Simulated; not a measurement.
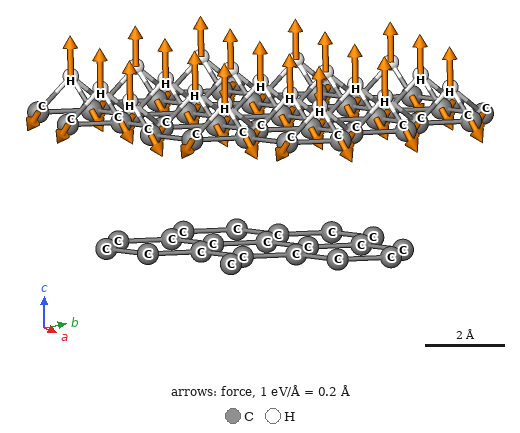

Starting geometry of a slab of composition HC$_{10}$ (cut from the Fmmm phase) with the computed forces as orange arrows. Style: ball-and-stick. Shown: the atoms within 5.8 Å of the atom that moves most (axes of the 3 × 3 repeat of the cell, outlined in the plane, without the vacuum), slightly off an axis.

Case: H put at a bridge C-C site. The slab is the (0 0 1) face of C with H on it. 4 atoms are held fixed.

Computed with DFT PBE+D3(BJ), scalar-relativistic, plane waves, PAW.

Input file:
```yaml
crystal:
  lattice:
    - [2.4655379968, 0.0, 0.0]
    - [-1.2327689984, 2.1341461181, 0.0]
    - [0.0, 0.0, 32.5979680033]
  atoms:
    - { symbol: C, position: [0.0833101796, 0.1666203592, 0.2607524494] }
    - { symbol: C, position: [0.4166898204, 0.8333796408, 0.2607524494] }
    - { symbol: C, position: [0.5833101796, 0.1666203592, 0.3650391026] }
    - { symbol: C, position: [0.9166898204, 0.8333796408, 0.3650391026] }
    - { symbol: C, position: [0.0833101796, 0.1666203592, 0.4693232413] }
    - { symbol: C, position: [0.4166898204, 0.8333796408, 0.4693232413] }
    - { symbol: C, position: [0.5833101796, 0.1666203592, 0.5736098945] }
    - { symbol: C, position: [0.9166898204, 0.8333796408, 0.5736098945] }
    - { symbol: C, position: [0.0833101796, 0.1666203592, 0.6778940332] }
    - { symbol: C, position: [0.4166898204, 0.8333796408, 0.6778940332] }
    - { symbol: H, position: [0.0833101796, 0.6666203592, 0.7024354401] }
basis:
  ecutwfc: 420
kpoints:
  mp_grid: { grid: [12, 12, 1] }
hamiltonian:
  xc: pbe
  dispersion: d3bj
scf:
  occupations: { method: gaussian, width: 0.1 }
output:
  forces: true
  eigenvalues: true
  write_density: true
  write_potential: true
  elf: true
  volumetric_format: npy
relax:
  adjacent_minimum: "off"
  f_tol: 0.03
  max_steps: 70
  constraints: [{ sites: [0, 1, 2, 3] }]
efield:
  axis: 3
  dipole_correction: true
  ramp_width: 0.04
```

Launched with:
```bash
dft run input.yaml --threads 1 --pin off --max-ram 2560MiB --backend cpu --events-out ev --progress --plain --runs-dir out
```

What follows when this structure is relaxed?

It isn't relaxed: the largest force vector, on H11, is 5.27 eV/Å. The final displacements have little in common with the starting forces (cosine between the two patterns 0.29). After 10 accepted moves (12 points after the start) the energy has fallen by 1.758 eV per cell of the calculation. The largest force component goes from 5.3 to 0.0075 eV/Å. 2 steps only repeated the SCF at the same geometry. The forces were under the threshold at step 7 (counted from 0), but the run went on from there. The atom that moves furthest is H11 (0.74 Å at 78° to the normal (+c side)). Largest moves by element: H 0.74 Å, C 0.58 Å. The cell doesn't change. Among the contacts that change: C9–H11 1.469 → 2.026 Å, C10–H11 1.071 → 1.174 Å, C9–C10 1.423 → 1.448 Å. Bond angles that change, for instance: C9–C10–H11 131.7° → 100.5°, C9–C10–H11 70.6° → 100.7°, C10–C9–C10 120.0° → 116.7°. The run may lie on a higher electronic state than the lowest, so the end point isn't shown to be the ground-state structure. Cost: 5 min on 1 thread of Intel(R) Xeon(R) 6975P-C (Granite Rapids), with other jobs on the host, peak memory 0.66 GiB.

Limits of the set-up: the periodic images lie only 2.5 Å apart, so the values are limited by the cell's size.
